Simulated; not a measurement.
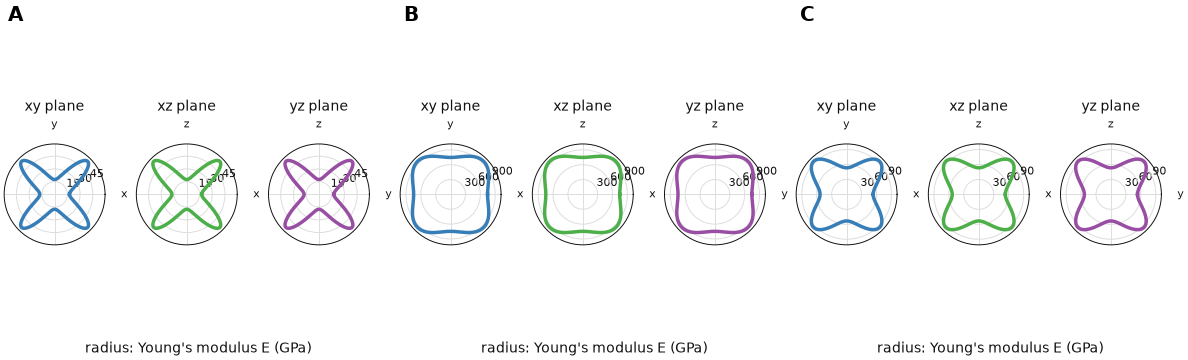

Each panel shows the Young's modulus as a function of direction in the xy, xz and yz planes for one of these solids: BN, F-43m (No. 216), 5.7 Å³/atom, ions relaxed; Ti, Fm-3m (No. 225), 14.4 Å³/atom, ions relaxed; ZnS, F-43m (No. 216), 17.7 Å³/atom, ions relaxed.

Method: elastic stress-strain coefficients at zero temperature from small strains of the given cell, Voigt order xx yy zz yz xz xy, Cartesian axes of the cell vectors; plane waves with PAW datasets, Γ-centred k mesh. Level: PBEsol, no spin polarisation.

Match the panels to the solids.

Answer. A is Ti (E along x, y, z: 17.5, 17.5, 17.5 GPa); B is BN (E along x, y, z: 746, 746, 746 GPa); C is ZnS (E along x, y, z: 53.3, 53.3, 53.3 GPa).

For Ti, limits of the calculation: metal sensitive to the k mesh.

Run times: 3 timed runs behind this (PBEsol elastic-constant) took 24 s to 2.4 min of wall time each, on one thread of AMD EPYC 7R43 (Zen 3) or Intel Xeon 6975P-C (Granite Rapids). The hosts were shared with other jobs. The program was a development build.
